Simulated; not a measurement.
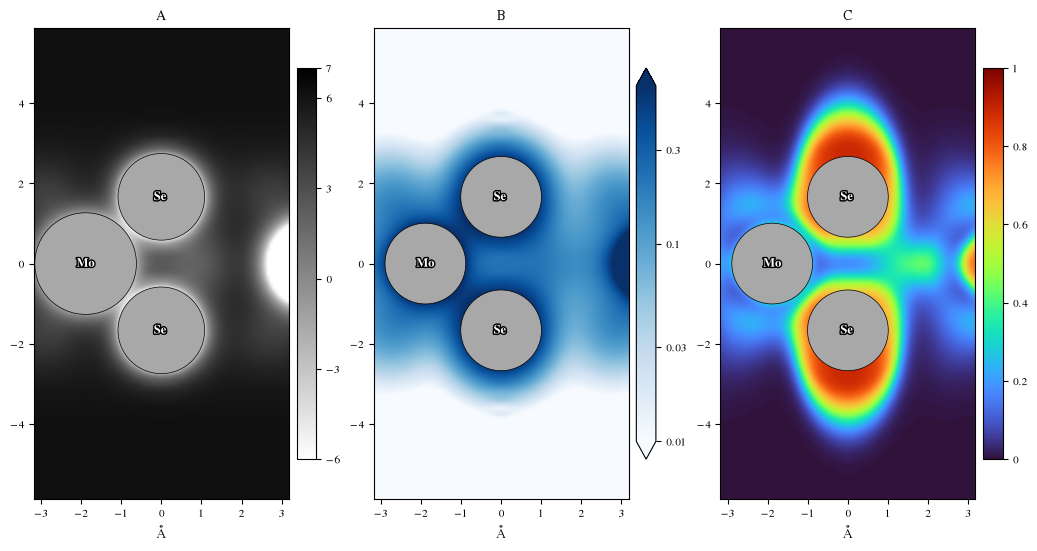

MoSe2 (slab): 3 fields on the (110) plane of the calculation cell, a cut from vacuum to vacuum, with unlabelled colour scales. Grey discs cover the atomic cores.

Changed on purpose from its base cell (repeats removed: 1); computed without spin polarisation.

Theory: DFT PBEsol, scalar-relativistic, plane waves, PAW.

Question: The panels show electron localisation function, electrostatic potential energy of an electron and valence pseudo-density in some order. Assign them.

Answer: Panel A: electrostatic potential energy of an electron (low next to the atoms, rising into the space between them). Panel B: valence pseudo-density. Panel C: electron localisation function. From the grid: Mo–Se (2.52 Å): ρ at the midpoint is about 0.54 e/Å³; the ELF is about 0.50 at the midpoint.

Run time: the PBEsol single point behind this (3 atoms in its input) needed 1.9 s of wall time on 2 threads of Intel Xeon 6975P-C (Granite Rapids), with a peak memory of 0.45 GiB. The host was shared with other jobs. The program was a development build.
